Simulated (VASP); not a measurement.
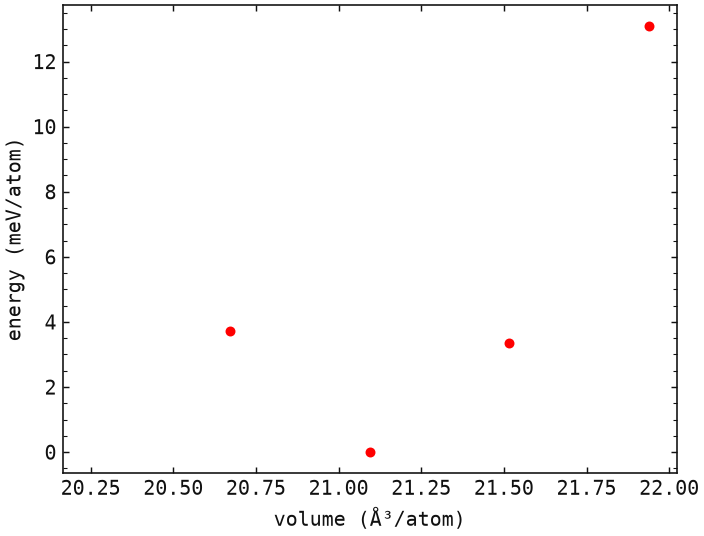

Plotted: energy against volume for WS₂, space group P6_3/mmc (No. 194).

Cell as given: a = 3.188 Å, b = 3.188 Å, c = 14.377 Å, α = 90.00°, β = 90.00°, γ = 120.00°; 6 atoms.

Calculation (VASP 6.6.1): plane-wave DFT, no spin polarisation; energies at scaled volumes of the given cell, shape and fractions fixed, counted from the fit's minimum, third-order Birch-Murnaghan fit. Level: PBE.

```csv
setting,value
k mesh,8×8×4
occupations,Gaussian
smearing width,0.02 eV
potentials,"VASP PAW PBE potentials, recommended"
wave cutoff,520 eV
```

The point at volume 20.25 Å³/atom is left out of the plot. What does the calculation give there?

```
volume (Å³/atom)  energy (meV/atom)
           20.25              15.35
```

Note: the atomic fractions, and in a volume scan the shape, are frozen while scaling, which makes layered, chain and framework solids too stiff.

Time and hardware: 6 timed runs behind this (PBE equation of state; inputs of 6 atoms) took 39 s to 3.4 min of wall time each (median 41 s), on 2 MPI ranks of Intel Xeon Platinum 8488C (Sapphire Rapids). Launch command: `mpirun -np 2 vasp_std > vasp.out`. The hosts were shared, so the times are rough.
